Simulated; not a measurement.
Read the following structure.

```
CELL_PARAMETERS angstrom
2.10567 1.21526 -0.01328
-2.10567 1.21526 0.01328
0.04536 0.00000 8.86150
ATOMIC_POSITIONS crystal
C 0.00009 0.99991 0.16638
C 0.66667 0.33333 0.16686
C 0.33333 0.66667 0.50020
C 0.00000 0.00000 0.83353
C 0.66675 0.33325 0.49972
C 0.33342 0.66658 0.83305
```

### Describe what this structure looks like.

The element is carbon. Within 0.01 Å the space group is R-3m (No. 166), rhombohedral (trigonal R). The cell holds six atoms. The coordination shell of C holds three C in a trigonal planar arrangement at 1.40 Å. The contacts within bonding distance build C layers parallel to (001).

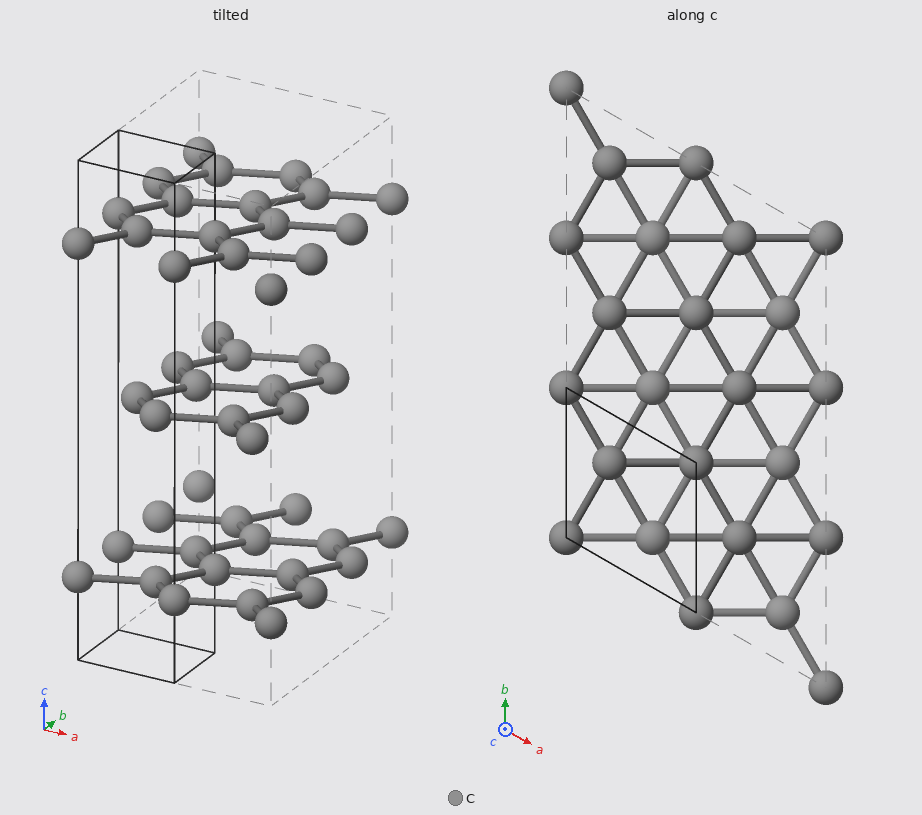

This ball-and-stick model is shown slightly off an axis and along the c axis. The drawing covers 2×3×1 cells, and the solid lines enclose one drawn cell (a repeat of the simulation cell). Colours: carbon grey.

Starting structure: a structure listed in the Materials Project. Earlier steps of the study, as a rule a relaxation of our own, may have changed the cell and positions, so they can lie some per cent off the listed ones. An electronic-structure calculation with the program was run on it.

At this level of theory the run's own cell isn't at rest (compressed, at 8 GPa), so its distances can differ from those at equilibrium, the more so the softer the solid.

The run behind this (2 atoms in its input) needed 7.3 s (wall time) on one thread of virtual AMD Turin (Zen 5), with a peak memory of 0.37 GiB. Launch command: `dft run input.yaml --threads 1 --pin off --max-ram 2560MiB --backend cpu --events-out ev --progress --plain --runs-dir out`. The host was shared with other jobs. The program was a development build.
